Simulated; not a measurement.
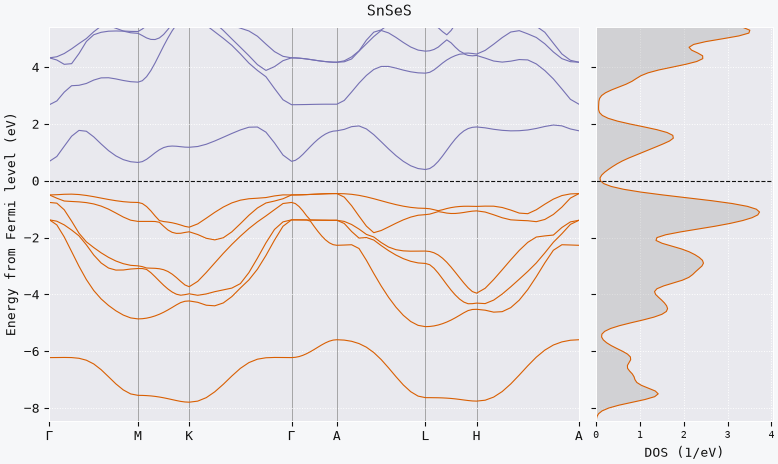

Band structure and density of states. Energies are counted from the Fermi level. The path runs straight from each named point to the next. The DOS curve is built from the levels of the k mesh with Gaussians 0.55 eV wide, which also blur the band edges; ripples of that width can come from the mesh.

Input of the run:

```yaml
crystal:
  lattice:
    - [3.76020271, 0.0, 0.0]
    - [-1.880101355, 3.2564310702, 0.0]
    - [0.0, 0.0, 6.36402501]
  atoms:
    - { symbol: Sn, position: [0.3333333333, 0.6666666667, 0.00764606] }
    - { symbol: Se, position: [0.0, 0.0, 0.7577104] }
    - { symbol: S, position: [0.6666666667, 0.3333333333, 0.23464454] }
kpoints:
  mp_grid: { grid: [8, 8, 4] }
  band_path:
    path:
      - [0.0, 0.0, 0.0]
      - [0.5, 0.0, 0.0]
      - [0.3333333333, 0.3333333333, 0.0]
      - [0.0, 0.0, 0.0]
      - [0.0, 0.0, 0.5]
      - [0.5, 0.0, 0.5]
      - [0.3333333333, 0.3333333333, 0.5]
      - [0.0, 0.0, 0.5]
    npoints: 12
scf:
  occupations: { method: fermi_dirac, width: 0.05 }
hamiltonian:
  xc: lda
  pseudopotentials: { kind: all_electron, lapw: { basis_error: 0.002 } }
output:
  forces: true
  stress: true
  eigenvalues: true
```

System: SnSeS, space group P3m1 (No. 156), 3 atoms in the cell.

Method: LDA, all-electron LAPW, no spin polarisation, no spin-orbit coupling, 8×8×4 k mesh, Fermi-Dirac smearing of 0.05 eV.

> Read off the fundamental gap and say whether it is direct.

A semiconductor. The gap along this path is 0.85 eV and indirect, from the valence-band top at A to the conduction-band bottom at L; the smallest direct gap is 1.18 eV, at Γ. At Γ the top valence band lies only 0.05 eV lower.

> How many bands meet at the valence-band top?

Two bands meet at the valence-band top at A: it is doubly degenerate (spin aside).

Spin-orbit coupling is left out, which matters for Sn and Se. LDA, GGA and most meta-GGA functionals understate gaps. The cell comes from a database of computed structures, and whether it is the stable form of this composition wasn't checked.

Run time: a run of the LDA band structure behind this (3 atoms in its input) took 25 s (wall time) on 2 threads of Arm Neoverse V1, with a peak memory of 0.37 GiB. Command: `dft run input.yaml --threads 2 --pin off --max-ram 6144MiB --backend cpu --events-out ev --progress --plain --runs-dir out`. The host was shared with other jobs. The program was a development build.
